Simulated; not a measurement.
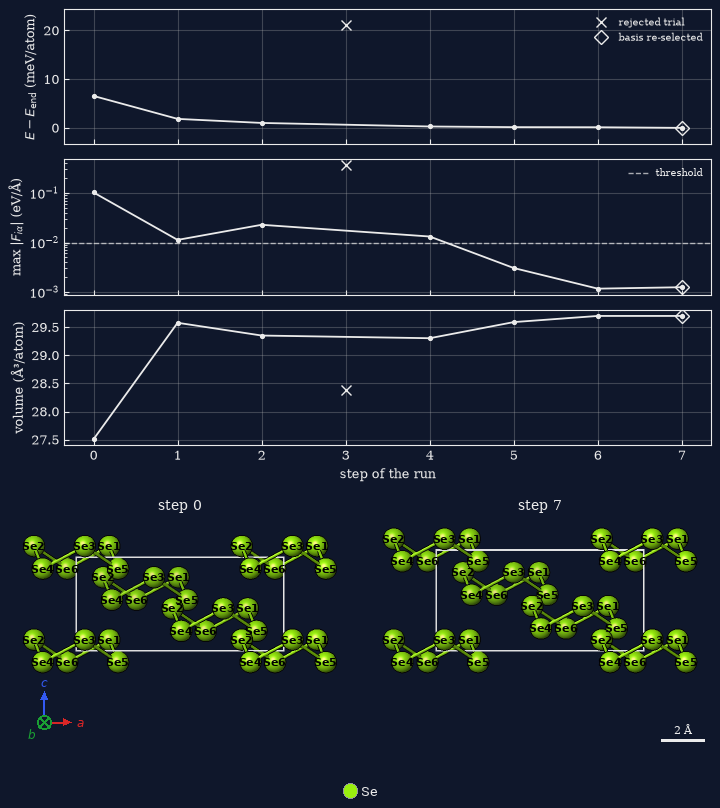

First and last geometry of a relaxation of crystalline Se (set up in R-3), with the history of the run. The picture is a ball-and-stick view of the conventional cell (3 times the calculation's cell), seen along the b axis. Lengths and directions refer to the drawn axes.

Phase: rhombohedral Se6.

The calculation used an electronic-structure code, DFT, r2SCAN, plane waves (500 eV) with PAW, scalar-relativistic.

Input
```yaml
crystal:
  lattice:
    - [5.6809998619, 3.2799267995, 1.47633]
    - [-5.6809998619, 3.2799267995, 1.47633]
    - [0.0, -6.5598535991, 1.47633]
  atoms:
    - { symbol: Se, position: [0.28066, 0.16251, 0.91818] }
    - { symbol: Se, position: [0.91818, 0.28066, 0.16251] }
    - { symbol: Se, position: [0.16251, 0.91818, 0.28066] }
    - { symbol: Se, position: [0.71934, 0.83749, 0.08182] }
    - { symbol: Se, position: [0.08182, 0.71934, 0.83749] }
    - { symbol: Se, position: [0.83749, 0.08182, 0.71934] }
hamiltonian:
  xc: r2scan
  pseudopotentials:
    kind: paw
    paw:
      Se: "pseudopotentials/Se.paw"
basis:
  ecutwfc: 500
  fft_grid_basis: typed
kpoints:
  mp_grid: { grid: [4, 4, 4], shift: [0, 0, 0] }
magnetization:
  spin_polarized: false
scf:
  occupations: { method: fermi_dirac, width: 0.05 }
relax:
  max_steps: 60
  f_tol: 0.01
  cell: {}
```

Run as
```bash
dft run input.yaml --threads 1 --pin off --max-ram 3584MiB --backend cpu --events-out ev --progress --plain --runs-dir out
```

### Read the history and describe the run.

It converged. After 5 accepted moves (7 points after the start) the energy has fallen by 6.6 meV per atom. The largest force component goes from 0.1 to 0.0013 eV/Å. The pressure goes from 1.18 to 0.00 GPa. The line search rejected the trial step at point 3 of the run, counted from 0. The SCF was repeated once at an unchanged geometry on a basis and grid sized afresh for the cell, which shifted the energy by 0.1 meV per atom at most. The largest moves relative to the cell, 0.048 Å, are those of Se1, Se2, Se3, Se4, Se5 and Se6. Se6 goes roughly along [1 1 3]. The volume changes by +8.0 %, with a = b 11.362 → 11.368 Å (0.0 %), c 4.429 → 4.777 Å (+7.9 %). Some distances before and after: Se1–Se5 2.356 → 2.366 Å. The space group stays R-3 (No. 148). The run took 3.4 min on 1 thread of Intel(R) Xeon(R) Platinum 8259CL CPU @ 2.50GHz (Skylake/Cascade Lake), on a shared host, peak memory 1.2 GiB.
